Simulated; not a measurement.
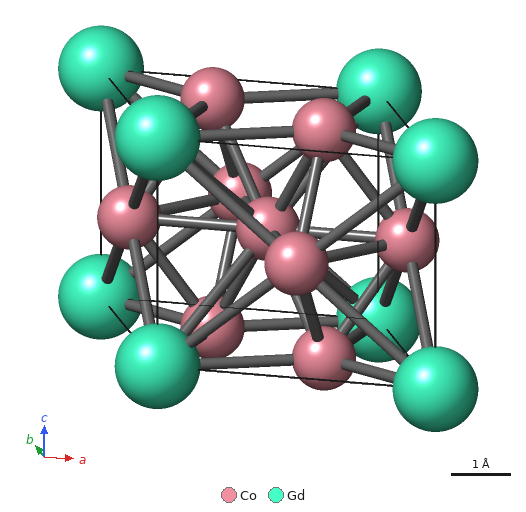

An orthographic ball-and-stick view of the structure, slightly off an axis. The wireframe shows the conventional unit cell. Cell: a = 5.00 Å, b = 5.00 Å, c = 4.00 Å, α = 90.00°, β = 90.00°, γ = 120.00°.

Where the cell comes from: a structure as deposited in the Crystallography Open Database, scaled to 102.3 % of the listed volume. No relaxation was applied. The program was used for an electronic-structure calculation on it.

### Explain the picture.

The stoichiometry is GdCo₅. Space group: P6/mmm (No. 191). Lattice: primitive hexagonal. In terms of structure types, this is CaCu₅ type. With Z = 1, the cell contains 1 Gd, 5 Co. The Gd atoms are each bonded to 18 Co at about 2.9 to 3.2 Å. The bonds build a three-dimensional framework.

Results below were computed with DFT, PAW plane waves, r2SCAN; the settings were a cutoff energy of 500 eV, a 6×6×6 mesh of k-points, Gaussian smearing of 0.29 eV, collinear spins.

### Which atoms carry magnetic moments in this run, and how do they order?

The state reached is ferrimagnetic. Sizes: Gd 7.3 μB and Co 1.9 μB; net moment 0.9 μB in the run's cell of 6 atoms.

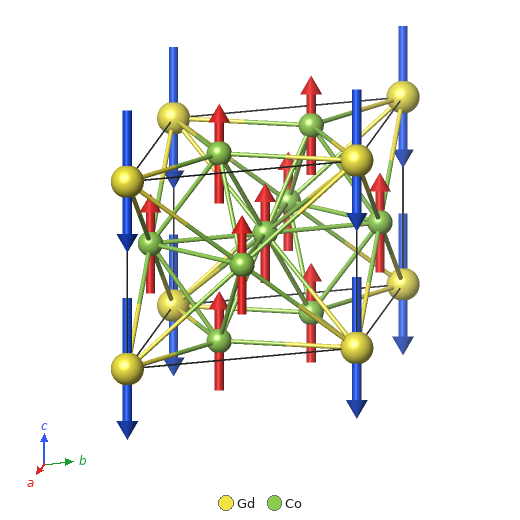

Site moments above 0.25 μB as arrows, small induced ones on non-metal atoms left out (red along the largest or up, blue against, purple across). The run's cell of 6 atoms is drawn.

### Is it conducting or gapped at this level?

No gap: in this calculation bands cross the Fermi level.

### What charge does Bader's analysis assign to each element?

Gd +1.50 e; Co -0.32 to -0.28 e.

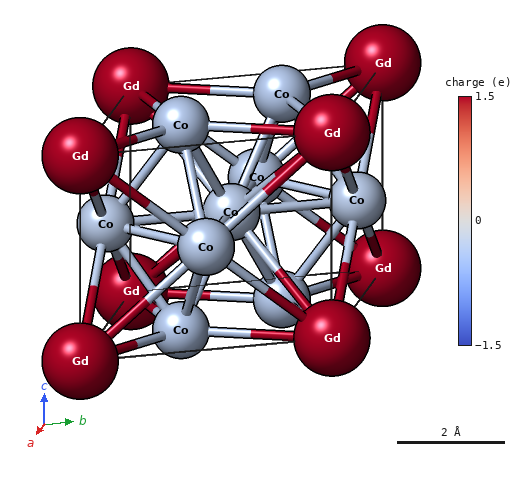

The atoms coloured by those charges. The run's cell of 6 atoms is drawn.

### Does the calculation find this structure at rest?

No. The largest force is 0.05 eV/Å, on Co. The pressure is -5.3 GPa, so the cell would contract. The stress isn't hydrostatic: its largest component is 7.6 GPa in size.

The run behind this (6 atoms in its input) needed 13 min of wall time on one thread (processor not recorded). The program was a development build.
